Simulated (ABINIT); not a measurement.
## Geometry relaxation, with input and output: HfRu (part 3 of 3)

Continued. System: HfRu (Pm-3m, 2 atoms in the cell). Method: Kohn-Sham DFT of a periodic cell, LDA, spin-orbit coupling, JTH PAW LDA v2.0, no spin polarisation (ABINIT 10.8.3); cutoff 462.59 eV, 6×6×6 k-mesh, fermi-dirac of 0.05 eV. The structure derives from an entry of the Crystallography Open Database.

Geometry of the input (Å; fractional positions):
```
3.2330  0.0000  0.0000
0.0000  3.2330  0.0000
0.0000  0.0000  3.2330
Hf 0.0000  0.0000  0.0000
Ru 0.5000  0.5000  0.5000
```

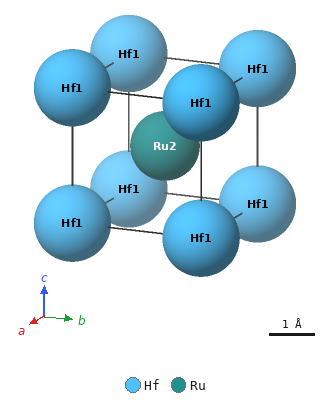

**Figure 1.** The geometry at step 2 of the log (spheres-only view of the cell of the calculation, seen slightly off an axis; atoms are numbered from 1 in the order of the input).

### Log, continued
```
 cartesian forces (eV/Angstrom) at end:
    1     -0.00000000000000    -0.00000000000000    -0.00000000000000
    2     -0.00000000000000    -0.00000000000000    -0.00000000000000
 frms,max,avg= 0.0000000E+00 0.0000000E+00   0.000E+00  0.000E+00  0.000E+00 e/A
 length scales=  6.010027148676  6.010027148676  6.010027148676 bohr
              =  3.180369401830  3.180369401830  3.180369401830 angstroms
 Fermi (or HOMO) energy (hartree) =   0.19303   Average Vxc (hartree)=  -0.47381
 Eigenvalues (hartree) for nkpt=  20  k points:
 kpt#   1, nband= 36, wtk=  0.00463, kpt=  0.0000  0.0000  0.0000 (reduced coord)
  -2.47508   -2.47508   -2.08071   -2.08071   -1.45753   -1.45753   -1.33480   -1.33480
  -1.33480   -1.33480   -1.10203   -1.10203   -0.84138   -0.84138   -0.84138   -0.84138
  -0.10678   -0.10678   -0.00462   -0.00462   -0.00462   -0.00462    0.12295    0.12295
   0.12295    0.12295    0.13135    0.13135    0.26898    0.26898    0.26898    0.26898
   0.40280    0.40280    0.40280    0.40280
      occupation numbers for kpt#   1
   1.00000    1.00000    1.00000    1.00000    1.00000    1.00000    1.00000    1.00000
   1.00000    1.00000    1.00000    1.00000    1.00000    1.00000    1.00000    1.00000
   1.00000    1.00000    1.00000    1.00000    1.00000    1.00000    1.00000    1.00000
   1.00000    1.00000    1.00000    1.00000    0.00000    0.00000    0.00000    0.00000
   0.00000    0.00000    0.00000    0.00000
 prteigrs : prtvol=0 or 1, do not print more k-points.

--- !EnergyTerms
iteration_state     : {dtset: 1, itime: 5, icycle: 1, }
comment             : Components of total free energy in Hartree
kinetic             :  1.71200987747778E+01
hartree             :  2.18172033897685E+01
xc                  : -1.29229245248067E+01
Ewald energy        : -1.20037927332897E+02
psp_core            :  1.58514756424596E+01
local_psp           : -5.45253448800597E+01
PAW spherical_terms : -1.36108657577164E+01
internal            : -1.46308284688474E+02
'-kT*entropy'       : -3.57439338300236E-04
total_energy        : -1.46308642127812E+02
total_energy_eV     : -3.98126097206490E+03
...

--- !EnergyTermsDC
iteration_state     : {dtset: 1, itime: 5, icycle: 1, }
comment             : '"Double-counting" decomposition of free energy'
band_energy         : -2.20802355767767E+01
Ewald energy        : -1.20037927332897E+02
psp_core            :  1.58514756424596E+01
xc_dc               : -2.55776689602653E+01
PAW spherical_terms :  5.53606768379020E+00
internal            : -1.46308288543689E+02
'-kT*entropy'       : -3.57439338300236E-04
total_energy_dc     : -1.46308645983027E+02
total_energy_dc_eV  : -3.98126107697065E+03
...

--- !EnergyTermsWithPAWCore
iteration_state     : {dtset: 1, itime: 5, icycle: 1, }
comment             : 'Components of total free energy, including PAW core contributions'
Total energy        : -1.95962623971405E+04
Total energy DC     : -1.95962624009957E+04
Total energy (eV)   : -5.33241465066184E+05
Total energy DC (eV): -5.33241465171089E+05
...

 Cartesian components of stress tensor (hartree/bohr^3)
  sigma(1 1)=  2.86116741E-08  sigma(3 2)=  0.00000000E+00
  sigma(2 2)=  2.86116740E-08  sigma(3 1)=  0.00000000E+00
  sigma(3 3)=  2.86116740E-08  sigma(2 1)=  0.00000000E+00

-Cartesian components of stress tensor (GPa)         [Pressure= -8.4178E-04 GPa]
- sigma(1 1)=  8.41784513E-04  sigma(3 2)=  0.00000000E+00
- sigma(2 2)=  8.41784512E-04  sigma(3 1)=  0.00000000E+00
- sigma(3 3)=  8.41784510E-04  sigma(2 1)=  0.00000000E+00

== END DATASET(S) ==============================================================
================================================================================

 -outvars: echo values of variables after computation  --------
            acell      6.0100271487E+00  6.0100271487E+00  6.0100271487E+00 Bohr
           etotal     -1.4630864598E+02
            fcart     -0.0000000000E+00 -0.0000000000E+00 -0.0000000000E+00
                      -0.0000000000E+00 -0.0000000000E+00 -0.0000000000E+00
           strten      2.8611674058E-08  2.8611674016E-08  2.8611673961E-08
                       0.0000000000E+00  0.0000000000E+00  0.0000000000E+00
           xangst      0.0000000000E+00  0.0000000000E+00  0.0000000000E+00
                       1.5901847009E+00  1.5901847009E+00  1.5901847009E+00
             xred      0.0000000000E+00  0.0000000000E+00  0.0000000000E+00
                       5.0000000000E-01  5.0000000000E-01  5.0000000000E-01
 Calculation completed.
```

### Trajectory as extended XYZ (Å, eV, eV/Å), 5 frames, from step=0 to step=4
```
2
Lattice="3.2330 0.0000 0.0000 0.0000 3.2330 0.0000 0.0000 0.0000 3.2330" Properties=species:S:1:pos:R:3:forces:R:3 step=0 energy=-3981.20855
Hf    0.0000    0.0000    0.0000    0.0000   0.0000   0.0000
Ru    1.6165    1.6165    1.6165    0.0000   0.0000   0.0000
2
Lattice="3.2002 0.0000 0.0000 0.0000 3.2002 0.0000 0.0000 0.0000 3.2002" Properties=species:S:1:pos:R:3:forces:R:3 step=1 energy=-3981.25333
Hf    0.0000    0.0000    0.0000    0.0000   0.0000   0.0000
Ru    1.6001    1.6001    1.6001    0.0000   0.0000   0.0000
2
Lattice="3.1790 0.0000 0.0000 0.0000 3.1790 0.0000 0.0000 0.0000 3.1790" Properties=species:S:1:pos:R:3:forces:R:3 step=2 energy=-3981.26104
Hf    0.0000    0.0000    0.0000    0.0000   0.0000   0.0000
Ru    1.5895    1.5895    1.5895    0.0000   0.0000   0.0000
2
Lattice="3.1804 0.0000 0.0000 0.0000 3.1804 0.0000 0.0000 0.0000 3.1804" Properties=species:S:1:pos:R:3:forces:R:3 step=3 energy=-3981.26108
Hf    0.0000    0.0000    0.0000    0.0000   0.0000   0.0000
Ru    1.5902    1.5902    1.5902    0.0000   0.0000   0.0000
2
Lattice="3.1804 0.0000 0.0000 0.0000 3.1804 0.0000 0.0000 0.0000 3.1804" Properties=species:S:1:pos:R:3:forces:R:3 step=4 energy=-3981.26108
Hf    0.0000    0.0000    0.0000    0.0000   0.0000   0.0000
Ru    1.5902    1.5902    1.5902    0.0000   0.0000   0.0000
```

### Summary

| quantity | value |
| --- | --- |
| outcome | converged |
| space group (tolerance 0.01 Å) | Pm-3m (221) |
| electrons treated | 28 |
| free energy | −3981.2611 eV |
| Fermi energy | 5.252 eV |
| gap on the k-point mesh | none (metallic) |
| pressure | 0.00 GPa |
| final volume | 32.17 Å³ |
| largest force (length of the vector) at the end | under 0.001 eV/Å |
| final cell | a = 3.180 Å, b = 3.180 Å, c = 3.180 Å, α = 90.00°, β = 90.00°, γ = 90.00° |
| hardware | 1 thread of Arm Neoverse V1, 24 GiB of memory available, shared host |
| wall time | 3.9 min |
| peak memory | 0.11 GiB |
